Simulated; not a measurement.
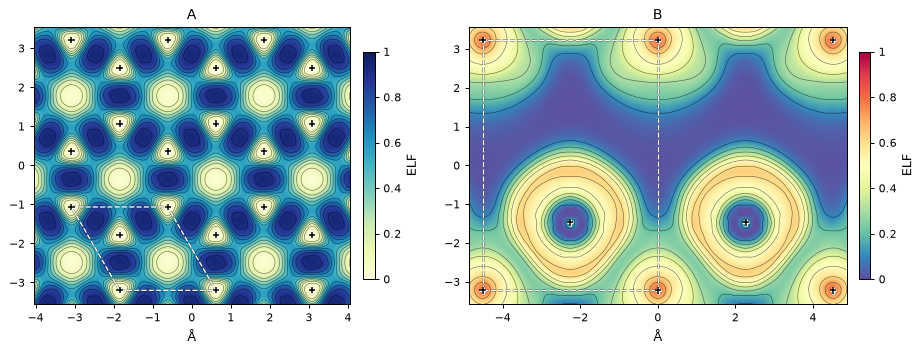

The electron localisation function of 2 systems, each on a plane through atoms (crosses mark nuclei in the plane).

These are results of DFT LDA, scalar-relativistic, plane waves, PAW, not measurements.

System 1: ZnHgTe$_{2}$, the (100) plane of the conventional cell. Space group P-4m2; a cell that goes back to a database of computed crystals (as listed there, or changed since), not necessarily the ambient phase; computed pressure about −4 GPa in this cell.

```
CELL_PARAMETERS angstrom
4.52051 0.00000 0.00000
0.00000 4.52051 0.00000
0.00000 0.00000 6.45232
ATOMIC_POSITIONS crystal
Zn 0.50000 0.50000 0.50000
Hg 0.00000 0.00000 0.00000
Te 0.00000 0.50000 0.27161
Te 0.50000 0.00000 0.72839
```

System 2: C, the (001) plane of the conventional cell. Space group R-3m; computed pressure about −7 GPa in this cell.

Q: Which map belongs to which system?

A: Panel A is system 2, C: the plane holds C. C–C (1.42 Å): the ELF peaks at about 0.95 between the atoms; localised, covalent bonding. Panel B is system 1, ZnHgTe$_{2}$: the plane holds Hg and Te. Hg–Te (2.86 Å): the ELF is about 0.40 at the midpoint and 0.25 at its lowest between the atoms.

Run times: of two timed runs behind this (LDA single point; inputs of 2 to 4 atoms), the shorter took 28 s of wall time and the longer 3.3 min, on one thread of Intel Xeon Platinum 8375C (Ice Lake), where recorded. Some hosts were shared, and the program was a development build.
